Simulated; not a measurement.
The calculation's input:

```
crystal:
  lattice:
    - [2.9297375378, 0.0, 0.0]
    - [-1.4648687689, 2.5372271341, 0.0]
    - [0.0, 0.0, 9.2315308735]
  atoms:
    - { symbol: Ti, position: [0.628199057, 0.3333333333, 0.0] }
    - { symbol: Ti, position: [0.3454790127, 0.6666666667, 0.75045757] }
    - { symbol: Ti, position: [0.3454790127, 0.6666666667, 0.24954243] }
    - { symbol: Al, position: [0.6918162559, 0.3333333333, 0.5] }
basis:
  ecutwfc: 520.0
kpoints:
  mp_grid: { grid: [15, 15, 6] }
hamiltonian:
  xc: pbe
  pseudopotentials: { kind: paw, paw: { folder: soft_1 } }
scf:
  occupations: { method: gaussian, width: 0.15 }
output:
  forces: true
  stress: true
  eigenvalues: true
  write_density: true
  write_potential: true
  elf: true
  volumetric_format: npy
```

Run with:

```sh
dft run input.yaml --threads 2 --pin off --max-ram 4096MiB --backend cpu --events-out ev --progress --plain --runs-dir out
```

Below, planes, directions and counts refer to the conventional cell (a = 2.93 Å, b = 9.23 Å, c = 2.93 Å, α = 90.00°, β = 120.00°, γ = 90.00°).

Space group Pm; a point of a scan over the structure, not its minimum; a cell that goes back to a database of computed crystals (as listed there, or changed since), not necessarily the ambient phase; computed without spin polarisation; PAW files of the earlier set (soft_1).

These are results of DFT PBE, scalar-relativistic, plane waves, PAW, not measurements.

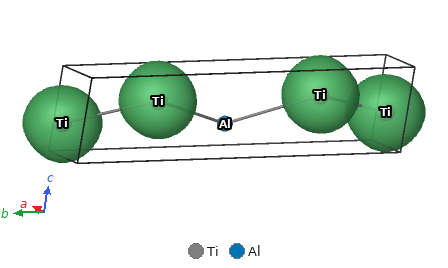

Ti₃Al. Isosurface of the valence pseudo-density at 0.3 e/Å³ (green), seen at an oblique angle. Sticks mark near contacts.

### How is the density connected at this value?

At this value the density breaks into separate islands; it holds about 75 % of the electrons treated as valence (semicore included). It bridges none of the near contacts. It is pinched off along the sampled Ti–Ti (2.78 Å), Ti–Al (2.85 Å), Al–Al (2.93 Å) and Ti–Ti (2.86 Å) contacts. On the grid the lowest density along these lines, outside the cores, is 0.2 e/Å³ (Ti–Ti, 2.78 Å), 0.2 e/Å³ (Ti–Al, 2.85 Å), 0.18 e/Å³ (Al–Al, 2.93 Å) and 0.19 e/Å³ (Ti–Ti, 2.86 Å).

The PBE single point behind this (4 atoms in its input) took 99 s of wall time on 2 threads of Arm Neoverse N1, with a peak memory of 0.97 GiB. The host was shared with other jobs. The program was a development build.
